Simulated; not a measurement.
# SnO2: single-point calculation (part 2 of 2)

The same run, continued: SnO2 (Pa-3, 48 atoms in the cell); DFT PBE, scalar-relativistic, plane waves, PAW, no spin polarisation; cutoff 420 eV, 2×2×2 k-mesh, Gaussian smearing of 0.05 eV. The structure derives from a Materials Project entry.

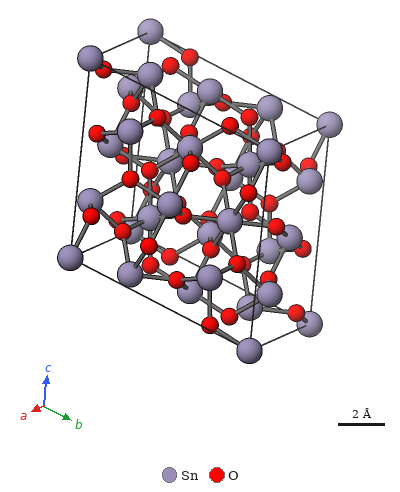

The input geometry (ball-and-stick view of the cell of the calculation, seen slightly off an axis). An atom can appear more than once, as a periodic image.

**Output, continued**
```
  k-point 0: bands = ["-10.7526", "-10.7526", "-10.7526", "-10.4891", "-10.4891", "-10.4891", "-10.4891", "-10.4891", "-10.4891", "-10.4891", "-10.4891", "-10.4891", "-10.4891", "-10.4891", "-10.4891", "-10.1976", "-10.1976", "-10.1976", "-10.1976", "-10.1976", "-10.1976", "-10.1976", "-10.1976", "-10.1976", "-10.1976", "-10.1976", "-10.1976", "-10.0779", "-10.0779", "-10.0779", "-10.0263", "-10.0263", "-9.9853", "-9.9790", "-9.9790", "-9.9790", "-9.9790", "-9.9790", "-9.9790", "-9.9790",
      "-9.9790", "-9.9790", "-9.9790", "-9.9790", "-9.9790", "-9.9705", "-9.9705", "-9.9705", "-9.9058", "-9.9058", "-9.9058", "-9.8863", "-9.8863", "-9.8863", "-9.8863", "-9.8863", "-9.8863", "-9.8863", "-9.8863", "-9.8863", "-9.8863", "-9.8863", "-9.8863", "-9.8777", "-9.8777", "-9.8777", "-9.8777", "-9.8777", "-9.8777", "-9.8777", "-9.8777", "-9.8777", "-9.8777", "-9.8777", "-9.8777", "-9.8425", "-9.8425", "-9.8425", "-9.8367", "-9.8367",
      "-8.5966", "-7.1670", "-7.1670", "-7.1670", "-7.1670", "-7.1670", "-7.1670", "-7.1670", "-7.1670", "-7.1670", "-7.1670", "-7.1670", "-7.1670", "-7.0007", "-7.0007", "-7.0007", "-6.0411", "-5.7623", "-5.7623", "-5.7623", "-5.7623", "-5.7623", "-5.7623", "-5.7623", "-5.7623", "-5.7623", "-5.7623", "-5.7623", "-5.7623", "-5.3112", "-5.3112", "-5.3112", "3.0561", "3.0561", "3.0561", "3.5656", "3.5656", "3.5656", "3.5656", "3.5656",
      "3.5656", "3.5656", "3.5656", "3.5656", "3.5656", "3.5656", "3.5656", "5.0025", "5.0025", "5.0025", "5.3734", "5.3734", "6.0642", "6.0642", "6.0642", "6.0642", "6.0642", "6.0642", "6.0642", "6.0642", "6.0642", "6.0642", "6.0642", "6.0642", "7.2050", "7.2050", "7.2050", "7.2050", "7.2050", "7.2050", "7.2050", "7.2050", "7.2050", "7.2050", "7.2050", "7.2050", "7.5878", "7.5878", "7.5878", "8.0080",
      "8.0080", "8.0080", "8.0080", "8.0080", "8.0080", "8.0080", "8.0080", "8.0080", "8.0080", "8.0080", "8.0080", "8.0098", "8.0098", "8.0098", "8.3597", "8.9384", "8.9384", "8.9384", "8.9384", "8.9384", "8.9384", "8.9384", "8.9384", "8.9384", "8.9384", "8.9384", "8.9384", "9.0237", "9.0237", "9.0237", "9.3342", "9.3342", "9.7491", "9.7491", "9.7491", "9.7491", "9.7491", "9.7491", "9.7491", "9.7491",
      "9.7491", "9.7491", "9.7491", "9.7491", "9.7649", "9.9918", "9.9918", "9.9918", "10.6186", "14.5619", "14.5619", "14.5619", "14.5619", "14.5619", "14.5619", "14.5619", "14.5619", "14.5619", "14.5619", "14.5619", "14.5619", "15.7894", "15.7894", "15.7894", "17.4104", "17.4104", "17.4104", "17.8610", "17.8610", "17.8610", "17.8610", "17.8610", "17.8610", "17.8610", "17.8610", "17.8610", "17.8610", "17.8610", "17.8610", "18.5975",
      "18.5975"]
  k-point 1: bands = ["-10.6736", "-10.6736", "-10.6194", "-10.6194", "-10.5963", "-10.5963", "-10.5963", "-10.5963", "-10.5673", "-10.5673", "-10.4637", "-10.4637", "-10.4637", "-10.4637", "-10.2507", "-10.2507", "-10.2463", "-10.2463", "-10.2369", "-10.2369", "-10.2369", "-10.2369", "-10.1323", "-10.1323", "-10.0817", "-10.0817", "-10.0589", "-10.0589", "-10.0548", "-10.0548", "-10.0548", "-10.0548", "-9.9963", "-9.9963", "-9.9906", "-9.9906", "-9.9906", "-9.9906", "-9.9746", "-9.9746",
      "-9.9716", "-9.9716", "-9.9716", "-9.9716", "-9.9686", "-9.9686", "-9.9675", "-9.9675", "-9.9172", "-9.9172", "-9.9130", "-9.9130", "-9.9109", "-9.9109", "-9.8974", "-9.8974", "-9.8974", "-9.8974", "-9.8836", "-9.8836", "-9.8836", "-9.8836", "-9.8700", "-9.8700", "-9.8700", "-9.8700", "-9.8646", "-9.8646", "-9.8638", "-9.8638", "-9.8598", "-9.8598", "-9.8598", "-9.8598", "-9.8583", "-9.8583", "-9.8558", "-9.8558", "-9.8530", "-9.8530",
      "-8.2397", "-8.2397", "-7.5514", "-7.5514", "-7.5514", "-7.5514", "-7.0941", "-7.0941", "-7.0562", "-7.0562", "-6.6016", "-6.6016", "-6.6016", "-6.6016", "-6.5226", "-6.5226", "-6.1318", "-6.1318", "-6.1318", "-6.1318", "-6.0805", "-6.0805", "-5.6969", "-5.6969", "-5.6225", "-5.6225", "-5.6225", "-5.6225", "-5.5170", "-5.5170", "-5.3887", "-5.3887", "2.7994", "2.7994", "3.2075", "3.2075", "3.2075", "3.2075", "3.2527", "3.2527",
      "3.2897", "3.2897", "4.1820", "4.1820", "4.1820", "4.1820", "5.0424", "5.0424", "5.3746", "5.3746", "5.5965", "5.5965", "5.6996", "5.6996", "5.8078", "5.8078", "5.8078", "5.8078", "6.2378", "6.2378", "6.2378", "6.2378", "6.2397", "6.2397", "6.2634", "6.2634", "6.7249", "6.7249", "6.7249", "6.7249", "7.0586", "7.0586", "7.1050", "7.1050", "7.1050", "7.1050", "7.7108", "7.7108", "7.8083", "7.8083",
      "7.9552", "7.9552", "7.9725", "7.9725", "7.9725", "7.9725", "8.1592", "8.1592", "8.3052", "8.3052", "8.4942", "8.4942", "8.4942", "8.4942", "8.6125", "8.6125", "8.7785", "8.7785", "8.8947", "8.8947", "8.8947", "8.8947", "8.9327", "8.9327", "9.0132", "9.0132", "9.0661", "9.0661", "9.0661", "9.0661", "9.3718", "9.3718", "9.4355", "9.4355", "9.6064", "9.6064", "9.6064", "9.6064", "9.7922", "9.7922",
      "9.7922", "9.7922", "9.8835", "9.8835", "9.9353", "9.9353", "9.9928", "9.9928", "12.7543", "12.7543", "14.3039", "14.3039", "14.3039", "14.3039", "14.8463", "14.8463", "14.8805", "14.8805", "14.8805", "14.8805", "14.9416", "14.9416", "15.2073", "15.2073", "17.4080", "17.4080", "17.5543", "17.5543", "17.5543", "17.5543", "18.0461", "18.0461", "18.0461", "18.0461", "18.1268", "18.1268", "18.1394", "18.1394", "18.5824", "18.5824",
      "19.0767"]
  k-point 2: bands = ["-10.6275", "-10.6275", "-10.6275", "-10.6275", "-10.5904", "-10.5904", "-10.5904", "-10.5904", "-10.5904", "-10.5904", "-10.4377", "-10.4377", "-10.4377", "-10.4377", "-10.4377", "-10.4377", "-10.2584", "-10.2584", "-10.2584", "-10.2584", "-10.2584", "-10.2584", "-10.0465", "-10.0465", "-10.0465", "-10.0465", "-10.0394", "-10.0394", "-10.0394", "-10.0394", "-10.0394", "-10.0394", "-9.9875", "-9.9875", "-9.9875", "-9.9875", "-9.9862", "-9.9862", "-9.9862", "-9.9862",
      "-9.9862", "-9.9862", "-9.9644", "-9.9644", "-9.9644", "-9.9644", "-9.9644", "-9.9644", "-9.9165", "-9.9165", "-9.9165", "-9.9165", "-9.9165", "-9.9165", "-9.8906", "-9.8906", "-9.8906", "-9.8906", "-9.8906", "-9.8906", "-9.8683", "-9.8683", "-9.8683", "-9.8683", "-9.8683", "-9.8683", "-9.8673", "-9.8673", "-9.8673", "-9.8673", "-9.8625", "-9.8625", "-9.8625", "-9.8625", "-9.8481", "-9.8481", "-9.8481", "-9.8481", "-9.8481", "-9.8481",
      "-7.9366", "-7.9366", "-7.9366", "-7.9366", "-7.9366", "-7.9366", "-6.9858", "-6.9858", "-6.9858", "-6.9858", "-6.2942", "-6.2942", "-6.2942", "-6.2942", "-6.2942", "-6.2942", "-6.0827", "-6.0827", "-6.0827", "-6.0827", "-6.0827", "-6.0827", "-6.0773", "-6.0773", "-6.0773", "-6.0773", "-5.4617", "-5.4617", "-5.4617", "-5.4617", "-5.4617", "-5.4617", "2.6207", "2.6207", "2.6207", "2.6207", "2.6207", "2.6207", "4.0519", "4.0519",
      "4.0519", "4.0519", "4.8208", "4.8208", "4.8208", "4.8208", "4.8208", "4.8208", "5.2020", "5.2020", "5.2020", "5.2020", "5.2020", "5.2020", "6.1275", "6.1275", "6.1275", "6.1275", "6.1393", "6.1393", "6.1393", "6.1393", "6.1393", "6.1393", "6.4961", "6.4961", "6.4961", "6.4961", "6.6796", "6.6796", "6.6796", "6.6796", "6.6796", "6.6796", "7.0880", "7.0880", "7.0880", "7.0880", "7.0880", "7.0880",
      "8.4020", "8.4020", "8.4020", "8.4020", "8.4020", "8.4020", "8.4777", "8.4777", "8.4777", "8.4777", "8.6013", "8.6013", "8.6013", "8.6013", "8.6013", "8.6013", "8.7206", "8.7206", "8.7206", "8.7206", "8.7206", "8.7206", "8.8700", "8.8700", "8.8700", "8.8700", "9.3366", "9.3366", "9.3366", "9.3366", "9.3366", "9.3366", "9.4397", "9.4397", "9.4397", "9.4397", "9.6092", "9.6092", "9.6092", "9.6092",
      "9.6092", "9.6092", "10.0483", "10.0483", "10.0483", "10.0483", "10.0483", "10.0483", "13.6850", "13.6850", "13.6850", "13.6850", "13.6850", "13.6850", "14.9115", "14.9115", "14.9115", "14.9115", "14.9115", "14.9115", "15.0422", "15.0422", "15.0422", "15.0422", "17.3257", "17.3257", "17.3257", "17.3257", "17.7834", "17.7834", "17.7834", "17.7834", "17.7834", "17.7834", "18.5649", "18.5649", "18.5649", "18.5649", "18.5649", "18.5649",
      "19.4877"]
```

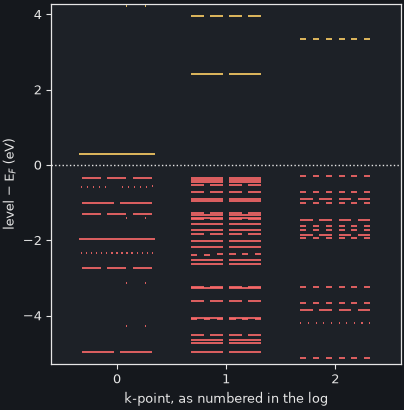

Kohn–Sham levels near the Fermi level (dotted) at the few k-points that the log prints; levels within 0.02 eV of each other stand side by side. Among these points the highest filled and lowest empty levels are 0.57 eV apart, which is the gap on the mesh.

**Key numbers**

| quantity | value |
| --- | --- |
| outcome | converged |
| space group (tolerance 0.01 Å) | Pa-3 (205) |
| electrons treated | 416 |
| free energy | −114538.8225 eV |
| Fermi energy | 10.337 eV |
| gap on the k-point mesh | 0.57 eV |
| largest force (length of the vector) | 0.003 eV/Å |
| hardware | 4 threads of AMD EPYC (Zen 5), 16 GiB of memory available, shared host |
| wall time | 5.2 s (CPU time 12 s) |
| peak memory | 2.2 GiB |
